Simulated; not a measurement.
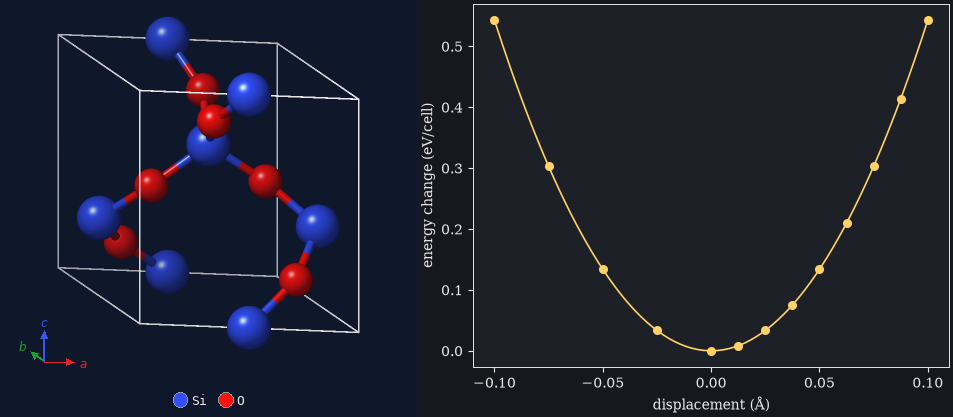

The picture above shows the energy change against displacement for SiO₂, space group P6_422 (No. 181). The cell is drawn beside the plot.

Starting cell:
```
CELL_PARAMETERS angstrom
5.05968 0.00000 0.00000
-2.52984 4.38181 0.00000
0.00000 0.00000 5.54109
ATOMIC_POSITIONS crystal
Si 0.00000 0.50000 0.33333
Si 0.50000 0.50000 0.66667
Si 0.50000 0.00000 0.00000
O 0.58350 0.79175 0.83333
O 0.79175 0.58350 0.50000
O 0.79175 0.20825 0.16667
O 0.41650 0.20825 0.83333
O 0.20825 0.41650 0.50000
O 0.20825 0.79175 0.16667
```

How it was computed, with an electronic-structure code: all atoms of one element of a crystal moved along a line, all else fixed, by plane-wave density functional theory with PAW datasets, free energies less that of the undisturbed cell, pressure positive in compression; scalar-relativistic. Level: r2SCAN, no spin polarisation.

- wave cutoff: 500 eV
- k mesh: 6×6×4
- occupations: Gaussian
- smearing width: 0.05 eV
- k shift: (0, 0, 0) (mesh steps)
- start: relaxed
- moved element: Si
- direction: (−0.8076, 0, 0.5897) (Cartesian unit vector)

The points at displacement −0.075, −0.025, 0.05 and 0.1 follow from computed ones by symmetry.

From this curve and the settings, what does the calculation give for the force along the direction (sum over moved atoms), pressure and gap on the k mesh at the same points?

The force along the direction (sum over moved atoms) falls from 11.1 eV/Å at displacement −0.1000 Å to −11.1 eV/Å at 0.1000 Å, and changes sign near 0.000 Å. The pressure goes from 1.756 GPa at displacement −0.1000 Å to 1.756 GPa at 0.1000 Å, not monotonically, with a low of −0.030 GPa at 0.0000 Å. The gap on the k mesh stays open and runs from 6.261 eV at displacement −0.1000 Å to 6.261 eV at 0.1000 Å, with its largest value, 6.300 eV, at 0.0000 Å.

| displacement (Å) | force along the direction (sum over moved atoms) (eV/Å) | pressure (GPa) | gap on the k mesh (eV) |
| --- | --- | --- | --- |
| −0.1000 | 11.1 | 1.756 | 6.261 |
| −0.0750 | 8.2 | 0.972 | 6.280 |
| −0.0500 | 5.4 | 0.415 | 6.292 |
| −0.0250 | 2.7 | 0.081 | 6.298 |
| 0.0000 | 0.0 | −0.030 | 6.300 |
| 0.0125 | −1.3 | −0.002 | 6.300 |
| 0.0250 | −2.7 | 0.081 | 6.298 |
| 0.0375 | −4.0 | 0.220 | 6.295 |
| 0.0500 | −5.4 | 0.415 | 6.292 |
| 0.0625 | −6.8 | 0.665 | 6.287 |
| 0.0750 | −8.2 | 0.972 | 6.280 |
| 0.0875 | −9.6 | 1.335 | 6.272 |
| 0.1000 | −11.1 | 1.756 | 6.261 |

Time and hardware: 9 of the runs behind this (r2SCAN single point; inputs of 9 atoms) took 4.7 to 36 s of wall time each (median 27 s), on 2 threads of Arm Neoverse V2 or Intel Xeon 6975P-C (Granite Rapids). Launch command: `dft run input.yaml --threads 2 --pin off --max-ram 5120MiB --backend cpu --events-out ev --progress --plain --runs-dir out`. The hosts were shared, so the times are rough. The program was a development build.
